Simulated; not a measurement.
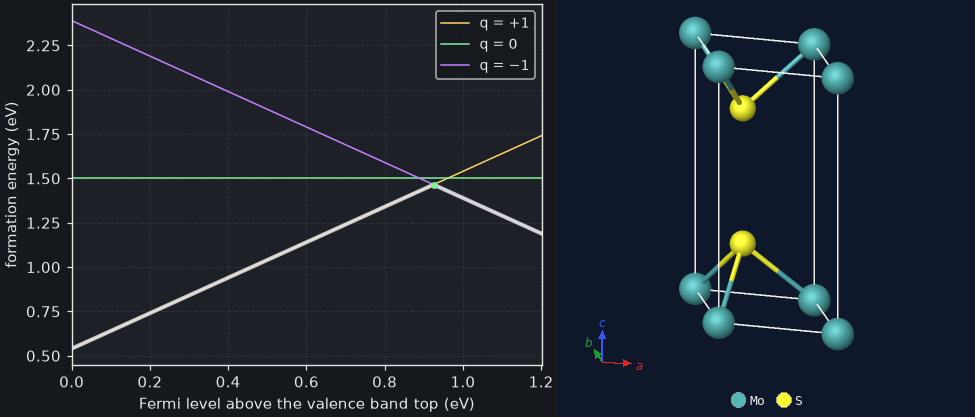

Method: charge states of a point defect in a periodic supercell, each relaxed, energies over the elements' standard states with the Fermi level at the host's valence band top, point-charge and potential alignment terms added, no band filling term, levels over that top; plane waves with PAW datasets; energies extrapolated to zero smearing. Level: PBE with D3(BJ), allowed.

host atoms in supercell 36; wave cutoff 420 eV; k mesh 2×2×2; occupations Gaussian; smearing width 0.01 eV; k shift (0.5, 0.5, 0.5) (mesh steps); start displacement 0.06 Å; defect kind interstitial; removed element none; added element H; defect place (0, 0, 0.5) (fraction of the host cell vector); host gap 1.202 eV; static dielectric xx yy zz (14.12, 14.12, 4.69).

Cell as given: a = 3.150 Å, b = 3.150 Å, c = 6.647 Å, α = 90.00°, β = 90.00°, γ = 120.00°; 3 atoms.

**Figure.** Formation energy of each charge state against the Fermi level for interstitial (added H) in MoS₂. The thick line follows the lowest charge state; the axis spans the host's computed gap. The cell is drawn beside the plot.

The stable charge changes at 0.93 eV (+1/−1) above the valence band top. Of the charges run, the lowest is +1 at the valence band top, +1 at mid-gap and −1 at the conduction band bottom, 1.20 eV higher. Charge 0 is never the lowest although its neighbours on both sides are, a negative-U behaviour. With the Fermi level at mid-gap the formation energy is 1.1 eV against the elements' standard states.

Limits of the calculation: a crossing between the sampled k points may be missed; charged cell in a neutralising background; coarse k mesh; random start near the defect, other minima possible; small supercell.

Wall times: PBE+D3(BJ) single point (36 atoms), 5.1 s on 4 threads of AMD EPYC 9R45 (Zen 5); PBE+D3(BJ) relaxation (3 runs, 37 atoms), 3.2 to 25 min each on 4 threads of Arm Neoverse V1. Launch command: `dft run input.yaml --threads 4 --pin off --max-ram 10240MiB --backend cpu --events-out ev --progress --plain --runs-dir out`. The times give a sense of scale, and aren't a controlled comparison. The machines were shared, so the times are rough. The program was a development build.
